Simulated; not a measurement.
# Gd₂O₃: 7 runs along one coordinate

System: Gd₂O₃ (P-3m1, 5 atoms in the cell).
Method: Kohn-Sham DFT of a periodic cell, LDA, all-electron LAPW, scalar-relativistic, spin-polarised.

The 7 runs differ only in the geometry, by an even scaling of the cell at fixed fractional positions. The structure derives from a Materials Project entry.

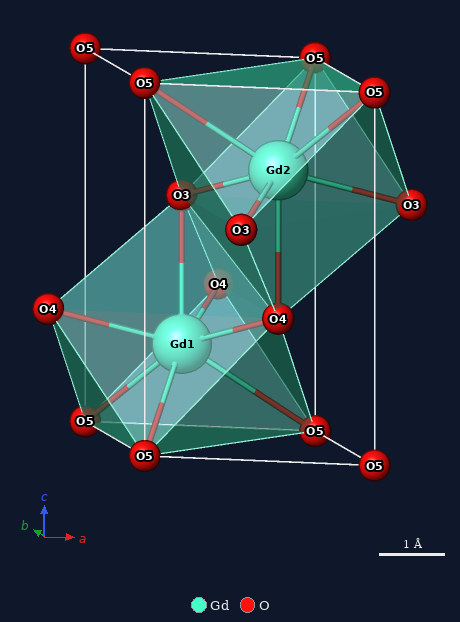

Figure 1. The structure of run 4 (polyhedral view of the cell of the calculation, seen slightly off an axis; polyhedra are completed across the faces of the cell; atoms are numbered from 1 in the order of the input).

**Input of run 4**
```yaml
crystal:
  lattice:
    - [3.7285259174, 0.0, 0.0]
    - [-1.8642629587, 3.2289981632, 0.0]
    - [0.0, 0.0, 5.89412876]
  atoms:
    - { symbol: Gd, position: [0.3333333333, 0.6666666667, 0.24787675], spin: 7.0 }
    - { symbol: Gd, position: [0.6666666667, 0.3333333333, 0.75212325], spin: 7.0 }
    - { symbol: O, position: [0.3333333333, 0.6666666667, 0.64568913] }
    - { symbol: O, position: [0.6666666667, 0.3333333333, 0.35431087] }
    - { symbol: O, position: [0.0, 0.0, 0.0] }
kpoints:
  mp_grid: { grid: [8, 8, 5] }
scf:
  occupations: { method: fermi_dirac, width: 0.05 }
hamiltonian:
  xc: lda
  pseudopotentials: { kind: all_electron, lapw: { basis_error: 0.002 } }
magnetization:
  spin_polarized: true
output:
  forces: true
  stress: true
  eigenvalues: true
```

Command:
```bash
dft run input.yaml --threads 4 --pin off --max-ram 14336MiB --backend cpu --events-out ev --progress --plain --runs-dir out
```

Run 6 differs from it as follows:
```diff
-    - [3.7285259174, 0.0, 0.0]
-    - [-1.8642629587, 3.2289981632, 0.0]
-    - [0.0, 0.0, 5.89412876]
+    - [3.7775910956, 0.0, 0.0]
+    - [-1.8887955478, 3.271489854, 0.0]
+    - [0.0, 0.0, 5.9716919805]
```

**Results, with one run withheld**

| run | volume per atom (Å³) | free energy per atom, from the lowest run given (meV) | pressure (GPa) | gap on the mesh (eV) |
| --- | --- | --- | --- | --- |
| 1 | 13.341 | 0.00 | 1.82 | 2.91 |
| 2 | 13.625 | 0.11 | −1.86 | 2.87 |
| 3 | 13.909 | 6.37 | −5.14 | 2.84 |
| 4 | 14.192 | 18.14 | −8.08 | 2.79 |
| 5 | 14.476 | 34.85 | −10.72 | 2.75 |
| 6 | 14.760 | ? | ? | ? |
| 7 | 15.044 | 81.03 | −15.18 | 2.64 |

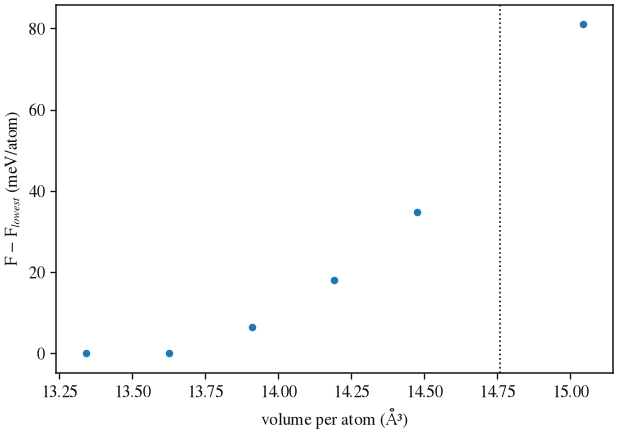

Figure 2. Free energy per atom of the runs given; the dotted line marks run 6.

Estimate the energy of run 6 from the others.

A cubic polynomial in V^(−2/3) (the Birch–Murnaghan form), fitted to the 6 runs given, misses them by at most 0.01 meV per atom. With x = V^(−2/3) − 0.17150 Å⁻², it reads F = 12.868 − 5358 x + 5.2343e+05 x² + 5.8221e+05 x³ (meV per atom). At run 6 it gives 55.97 meV per atom, and the run itself gives 55.97. The slope of the fit gives a pressure −dF/dV of −13.07 GPa there, and the run prints −13.07 GPa. The fit has its minimum at 13.477 Å³ per atom, where V d²F/dV² gives 175 GPa. Cell shape and fractional positions are held, so this is the stiffness under even scaling; the relaxed bulk modulus wasn't computed. The gap on the mesh goes, without turning, from 2.91 eV in run 1 to 2.64 eV in run 7; run 6 has 2.70 eV. These are gaps of this functional on this mesh, which can miss the band edges; they aren't the measured gap.

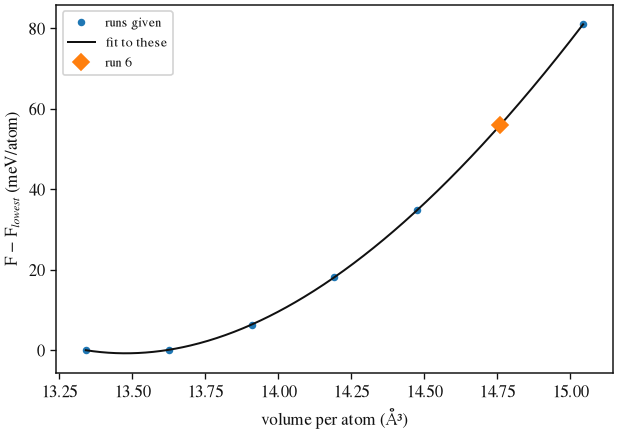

Figure 3. The fit and the withheld run.

**Output, shortened to warnings, some set-up lines, iterations and results (run 6)**
```
Basis set: ecut = 323.2405222279607 eV, 977 PW (Γ), exchange–correlation at level 2
Symmetry: 12 space group operations
k-points: 40 of 320
Initial density: superposition of atomic densities (chi_scale 0.1, normalization cell, long waves kept (reshape's long-wave potential 0.05 eV rms))
[...]
SCF iter   1: F=—  HF=-619100.121073 eV  |F-HF|=—  |Δ(HF+E_count)|=         —  Δρ=5.37e-2 (↑5.18e-2 ↓5.37e-2)  dr2=1.15e1  dr2_m=1.37e-3  M=14.000 μB ∫|m|=14.071 μB  β_m=0.30 …
SCF iter   2: F=—  HF=-619095.309330 eV  |F-HF|=—  |Δ(HF+E_count)|=    4.81e0  Δρ=2.41e-2 (↑2.28e-2 ↓2.41e-2)  dr2=2.56e0  dr2_m=8.12e-4  M=14.000 μB ∫|m|=14.073 μB  β_m=0.34 …
SCF iter   3: F=—  HF=-619094.953393 eV  |F-HF|=—  |Δ(HF+E_count)|=   3.56e-1  Δρ=1.39e-2 (↑1.34e-2 ↓1.39e-2)  dr2=8.90e-1  dr2_m=2.66e-4  M=14.000 μB ∫|m|=14.057 μB  …
SCF iter   4: F=—  HF=-619094.895627 eV  |F-HF|=—  |Δ(HF+E_count)|=         —  Δρ=4.49e-3 (↑4.49e-3 ↓4.37e-3)  dr2=8.75e-2  dr2_m=2.70e-4  M=14.000 μB ∫|m|=14.009 μB  …
SCF iter   5: F=—  HF=-619094.869384 eV  |F-HF|=—  |Δ(HF+E_count)|=   2.62e-2  Δρ=2.03e-3 (↑1.90e-3 ↓2.03e-3)  dr2=1.52e-2  dr2_m=2.03e-4  M=14.000 μB ∫|m|=14.005 μB  …
SCF iter   6: F=—  HF=-619094.870296 eV  |F-HF|=—  |Δ(HF+E_count)|=   9.12e-4  Δρ=8.40e-4 (↑7.20e-4 ↓8.40e-4)  dr2=2.23e-3  dr2_m=1.91e-5  M=14.000 μB ∫|m|=14.002 μB  …
SCF iter   7: F=—  HF=-619094.868551 eV  |F-HF|=—  |Δ(HF+E_count)|=   1.75e-3  Δρ=4.87e-4 (↑4.05e-4 ↓4.87e-4)  dr2=9.60e-4  dr2_m=5.20e-6  M=14.000 μB ∫|m|=14.002 μB  …
SCF iter   8: F=—  HF=-619094.868815 eV  |F-HF|=—  |Δ(HF+E_count)|=   2.64e-4  Δρ=2.24e-4 (↑2.24e-4 ↓2.12e-4)  dr2=2.63e-4  dr2_m=1.52e-7  M=14.000 μB ∫|m|=14.002 μB  …
SCF iter   9: F=—  HF=-619094.868853 eV  |F-HF|=—  |Δ(HF+E_count)|=   3.78e-5  Δρ=8.16e-5 (↑8.16e-5 ↓7.43e-5)  dr2=2.95e-5  dr2_m=1.59e-8  M=14.000 μB ∫|m|=14.002 μB  …
SCF iter  10: F=—  HF=-619094.868841 eV  |F-HF|=—  |Δ(HF+E_count)|=   1.25e-5  Δρ=1.12e-5 (↑1.12e-5 ↓9.15e-6)  dr2=6.51e-7  dr2_m=1.17e-8  M=14.000 μB ∫|m|=14.002 μB  …
SCF iter  11: F=—  HF=-619094.868841 eV  |F-HF|=—  |Δ(HF+E_count)|=   5.30e-8  Δρ=4.12e-6 (↑4.12e-6 ↓3.90e-6)  dr2=5.69e-8  dr2_m=8.88e-10  M=14.000 μB ∫|m|=14.002 μB  …
SCF iter  12: F=-619094.868841 eV  HF=-619094.868841 eV  |F-HF|=2.17e-8  |Δ(HF+E_count)|=   2.62e-8  Δρ=2.17e-6 (↑1.54e-6 ↓2.17e-6)  dr2=1.36e-8  dr2_m=2.08e-10  M=14.000 μB …
SCF 1 converged in 12 iterations: F = -619094.868841 eV  dr2 = 1.36e-8
SCF converged after 12 iterations
Magnetization: 14.0000 μB (55.0000 up, 41.0000 down)
Absolute magnetization: 14.0018 μB (∫|ρ↑−ρ↓|)
Spin contamination: 0.0127 ħ² per cell (⟨S²⟩ above its minimum at these occupations)
Per-site moments (μB) at R_I (Å): [(6.906645234516688, 1.2944116434490918), (6.906645234516688, 1.2944116434490918), (0.011402874377144823, 0.9773075851136449), (0.011402874377144823, 0.9773075851136449), (0.010037059013243699, 0.9773075851136449)]
Free energy (F): -619094.868841 eV
Harris-Foulkes:  -619094.868841 eV  (|F-HF|=2.17e-8)
Internal energy: -619094.868841 eV  (E = F + TS)
E sigma→0 (E₀):  -619094.868841 eV
Fermi energy:    14.090173 eV
--- Per-component energies (eV) ---
  E_band       = -9692.198775
  E_kinetic    = 672210.563712
  E_xc         = -13857.910173
  E_electrostatic = -1277447.522380  (all electrons and nuclei)
  E_smearing   = -0.000000  (= −TS)
  E_closure    = 0.000000  (closes the sum)
  E_atoms      = -619031.331408  (free atoms, spherical and without spin; not in F)
  Σ components = -619094.868841   (vs F -619094.868841, Δ=0.00e0)
  Basis errors (estimates in eV, not in F): energy 8.3e-4 per atom: plane waves 7.6e-4 (4.4e-4 summed), levels above the bands 6.7e-75, relativity 6.7e-8, radial functions 6.9e-5, core shells 2.1e-10; eigenvalues (radial functions only) 1.7e-5; not estimated: angular momenta, meshes, grids; target …
--- Forces (eV/Å), atoms counted from 1 ---
  atom   1  Gd    -0.00000000     0.00000000     0.49689380
  atom   2  Gd    -0.00000000    -0.00000000    -0.49689380
  atom   3  O     -0.00000000     0.00000000     0.04887476
  atom   4  O     -0.00000000    -0.00000000    -0.04887476
  atom   5  O      0.00000000     0.00000000     0.00000000
  max |Σ_I F_I| component: 1.11e-16 eV/Å
--- Stress (GPa, compression-positive) ---
      -13.807153       0.000000       0.000000
       -0.000000     -13.807153      -0.000000
        0.000000      -0.000000     -11.599169
  P = ⅓ Tr σ = -13.0712 GPa (-130.712 kbar)
```

Notes: Points of doubt noted for this run: open f shell may end high. Semilocal DFT without U tends to delocalise the f electrons of such compounds and to underestimate the gap.

Cost: 7 timed runs behind this (LDA single point; inputs of 5 atoms) took 2 to 2.7 min of wall time each (median 2.3 min), on 4 threads of Intel Xeon at 2.5 GHz (Skylake/Cascade Lake). The hosts were shared, and the program was a development build.
